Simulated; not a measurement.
**A series of single points on MoSe₂**

System: MoSe₂ (6 atoms in the cell).
Method: DFT PBE+D3(BJ), scalar-relativistic, plane waves, PAW, no spin polarisation.

The 9 runs differ only in the geometry, by a strain of the cell at fixed fractional positions. Against run 5, the strain is εxx = η and εyy = η. The structure derives from an entry of the Crystallography Open Database.

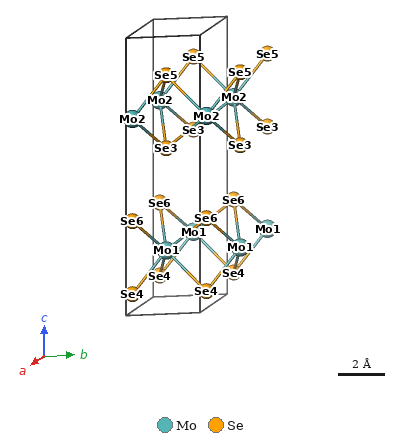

Figure 1. The structure of run 5 (ball-and-stick view of the cell of the calculation, repeated 2 × 2 × 1, seen slightly off an axis; atoms are numbered from 1 in the order of the input).

**Input of run 5**
```yaml
crystal:
  lattice:
    - [3.3089597695, 0.0, 0.0]
    - [-1.6544798847, 2.8656432205, 0.0]
    - [0.0, 0.0, 12.7317698969]
  atoms:
    - { symbol: Mo, position: [0.3333333333, 0.6666666667, 0.25] }
    - { symbol: Mo, position: [0.6666666667, 0.3333333333, 0.75] }
    - { symbol: Se, position: [0.3333333333, 0.6666666667, 0.6184761055] }
    - { symbol: Se, position: [0.6666666667, 0.3333333333, 0.1184761055] }
    - { symbol: Se, position: [0.3333333333, 0.6666666667, 0.8815238945] }
    - { symbol: Se, position: [0.6666666667, 0.3333333333, 0.3815238945] }
basis:
  ecutwfc: 420
kpoints:
  mp_grid: { grid: [12, 12, 2] }
hamiltonian:
  xc: pbe
  dispersion: d3bj
scf:
  occupations: { method: gaussian, width: 0.05 }
output:
  forces: true
  stress: true
  eigenvalues: true
```

Command:
```bash
dft run input.yaml --threads 1 --pin off --max-ram 2560MiB --backend cpu --events-out ev --progress --plain --runs-dir out
```

Run 2 differs from it as follows:
```diff
-    - [3.3089597695, 0.0, 0.0]
-    - [-1.6544798847, 2.8656432205, 0.0]
+    - [3.1779118578, 0.0, 0.0]
+    - [-1.5889559289, 2.7521523999, 0.0]
```

**Results, with one run withheld**

| run | strain parameter η (%) | free energy per atom, from the lowest run given (meV) | pressure (GPa) | gap on the mesh (eV) |
| --- | --- | --- | --- | --- |
| 1 | −4.9505 | 58.99 | 12.17 | 0.88 |
| 2 | −3.9604 | ? | ? | ? |
| 3 | −2.9703 | 11.61 | 5.50 | 0.82 |
| 4 | −1.9802 | 0.41 | 2.63 | 0.79 |
| 5 | 0.0000 | 0.00 | −2.33 | 0.76 |
| 6 | 0.9901 | 9.71 | −4.46 | 0.75 |
| 7 | 1.9802 | 25.38 | −6.37 | 0.74 |
| 8 | 2.4752 | 35.31 | −7.26 | 0.73 |
| 9 | 2.9703 | 46.56 | −8.10 | 0.73 |

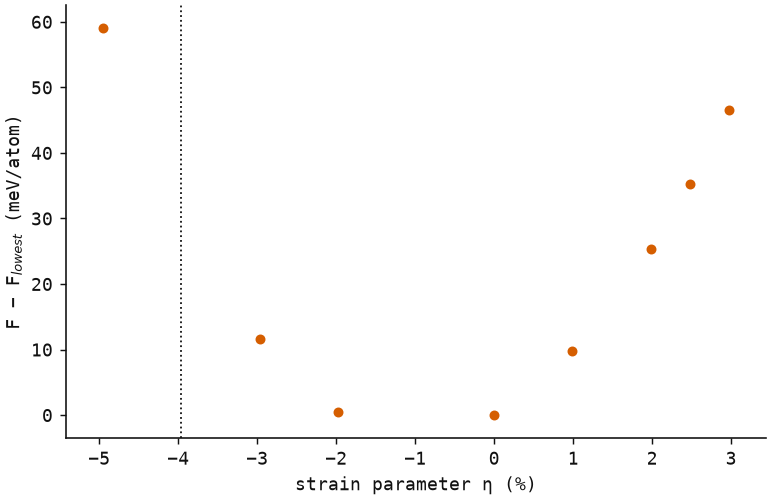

Figure 2. Free energy per atom of the runs given; the dotted line marks run 2.

What should run 2 give?

A cubic polynomial in the coordinate, fitted to the 8 runs given, misses them by at most 0.04 meV per atom. With x = η + 0.1856, it reads F = −1.17 + 5.4475 x + 3.3533 x² − 0.092165 x³ (meV per atom). At run 2 it gives 31.01 meV per atom, and the run itself gives 30.92. The fit has its minimum at η = −0.9723 %. The gap on the mesh goes, without turning, from 0.88 eV in run 1 to 0.73 eV in run 9; run 2 has 0.84 eV. These are gaps of this functional on this mesh, which can miss the band edges; they aren't the measured gap.

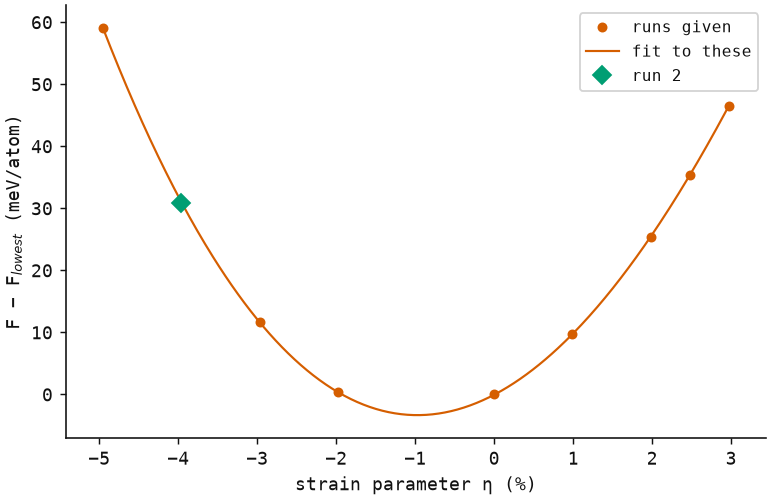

Figure 3. The fit and the withheld run.

**Output, shortened to warnings, some set-up lines, iterations and results (run 2)**
```
Basis set: ecut = 420 eV, 2179 PW (Γ), exchange–correlation on 48×48×180 points (8 copies of the dense FFT grid, shifted against one another)
Symmetry: 24 space group operations
k-points: 38 of 288
Initial density: superposition of atomic densities (neutral atoms: chi_scale 0, normalization atom), corrected by the library's trained network
[...]
SCF iter   1: F=—  HF=-31794.957100 eV  |F-HF|=—  |Δ(HF+E_count)|=         —  Δρ=5.65e-3  dr2=1.63e-2  ethr=1.77e-3  ⟨swp⟩=6.5  Hψ=7550  notcnv=0  defer=1
SCF iter   2: F=—  HF=-31794.964717 eV  |F-HF|=—  |Δ(HF+E_count)|=   7.62e-3  Δρ=3.14e-3  dr2=4.01e-3  ethr=1.77e-5  ⟨swp⟩=2.0  Hψ=3176  notcnv=0  defer=8
SCF iter   3: F=—  HF=-31794.967357 eV  |F-HF|=—  |Δ(HF+E_count)|=   2.64e-3  Δρ=1.67e-3  dr2=1.06e-3  ethr=4.36e-6  ⟨swp⟩=2.1  Hψ=2421  notcnv=0
SCF iter   4: F=—  HF=-31794.968492 eV  |F-HF|=—  |Δ(HF+E_count)|=   1.13e-3  Δρ=1.21e-4  dr2=1.32e-5  ethr=1.15e-6  ⟨swp⟩=2.0  Hψ=2729  notcnv=0
SCF iter   5: F=—  HF=-31794.968512 eV  |F-HF|=—  |Δ(HF+E_count)|=   2.00e-5  Δρ=3.45e-5  dr2=2.04e-6  ethr=1.43e-8  ⟨swp⟩=2.0  Hψ=3696  notcnv=0
SCF iter   6: F=—  HF=-31794.968512 eV  |F-HF|=—  |Δ(HF+E_count)|=   4.84e-7  Δρ=1.38e-5  dr2=4.38e-7  ethr=2.21e-9  ⟨swp⟩=2.0  Hψ=3720  notcnv=0
SCF iter   7: F=-31794.968512 eV  HF=-31794.968512 eV  |F-HF|=3.45e-8  |Δ(HF+E_count)|=   1.20e-7  Δρ=5.91e-6  dr2=6.80e-8  ethr=1.09e-10  ⟨swp⟩=4.6  Hψ=7604  notcnv=0
SCF 1 converged in 7 iterations: F = -31794.968512 eV  dr2 = 6.80e-8
SCF converged after 7 iterations
Free energy (F): -31794.968512 eV
Harris-Foulkes:  -31794.968512 eV  (|F-HF|=3.45e-8)
Internal energy: -31794.968512 eV  (E = F + TS)
E sigma→0 (E₀):  -31794.968512 eV
Fermi energy:    14.245341 eV
--- Per-component energies (eV) ---
  E_band       = -1496.350068
  E_kinetic    = 1370.857641
  E_local      = -11181.831152  (includes V_loc(G=0)·N_el)
  E_nonlocal   = -2095.740562
  E_hartree    = 5341.396468
  E_xc         = -790.645143
  E_vxc        = -860.044156  (∫ρ·V_xc dr)
  E_paw        = -14048.145923  (= ΣΔE_a)
  E_vpaw       = 587.632017  (= ΣTr[D̂ρ^β])
  E_aug_tail   = -0.002305  (compensation charges beyond the density's cutoff)
  E_ewald      = -10387.796796
  E_disp       = -3.060740  (pairwise vdW)
  E_smearing   = -0.000000  (= −TS)
  E_closure    = 0.000000  (closes the sum)
  Σ components = -31794.968512   (vs F -31794.968512, Δ=0.00e0)
--- Forces (eV/Å), atoms counted from 1 ---
  atom   1  Mo     0.00000000     0.00000000     0.00000000
  atom   2  Mo     0.00000000     0.00000000     0.00000000
  atom   3  Se     0.00000000    -0.00000000    -0.62852917
  atom   4  Se     0.00000000    -0.00000000    -0.62852917
  atom   5  Se    -0.00000000    -0.00000000     0.62852917
  atom   6  Se     0.00000000     0.00000000     0.62852917
  max |Σ_I F_I| component: 1.11e-16 eV/Å
--- Stress (GPa, compression-positive) ---
        9.871711       0.000000       0.000000
        0.000000       9.871711       0.000000
        0.000000       0.000000       6.275343
  P = ⅓ Tr σ = 8.6729 GPa (86.729 kbar)
```

Time and hardware: 9 timed runs behind this (PBE+D3(BJ) single point; inputs of 6 atoms) took 3.5 to 4 s of wall time each (median 3.7 s), on one thread of AMD EPYC 9R45 (Zen 5). The hosts were shared, so the times are rough. The program was a development build.
